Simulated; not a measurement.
Consider ZrBrN.

```
Zr Br N
1.0
     3.61164    0.00000    0.00000
     0.00000    4.10334    0.00000
     0.00000    0.00000    8.69888
Zr Br N
2 2 2
Direct
  0.00000 0.50000 0.10171
  0.50000 0.00000 0.89829
  0.00000 0.00000 0.65854
  0.50000 0.50000 0.34146
  0.00000 0.00000 0.03198
  0.50000 0.50000 0.96802
```

Space group Pmmn; a cell that goes back to a database of computed crystals (as listed there, or changed since), not necessarily the ambient phase; started from the database structure prototype, which need not be the ambient phase.

The calculation used an electronic-structure code, DFT, r2SCAN, plane waves, PAW.

What can the converged valence pseudo-density and electron localisation function tell about the bonding?

Answer. Zr–N (2.14 Å): ρ at the midpoint is about 0.68 e/Å³; the ELF peaks at about 0.85 in the valence shell of N, 0.6 Å from its nucleus, and drops to about 0.25 between the two atoms; no shared electron pair shows on this line.

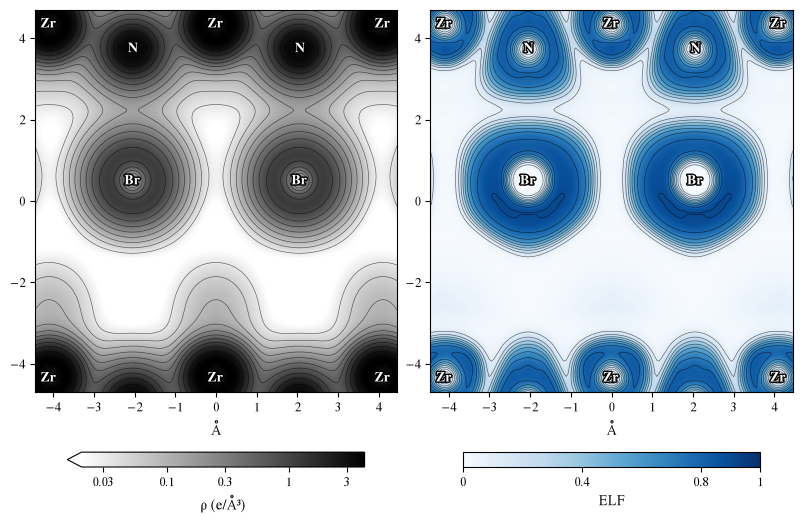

Computed valence pseudo-density and electron localisation function on the (100) plane of the conventional cell, in this order. 

In a PAW calculation such maps are meaningful between the atoms, not at the nuclei.

Cost: the r2SCAN single point behind this (6 atoms in its input) took 13 s of wall time on 2 threads of AMD EPYC 7R13 (Zen 3), with a peak memory of 0.94 GiB. Launch command: `dft run input.yaml --threads 2 --pin off --max-ram 20275MiB --backend cpu --events-out ev --progress --plain --runs-dir out`. The host was shared, so the time is rough. The program was a development build.
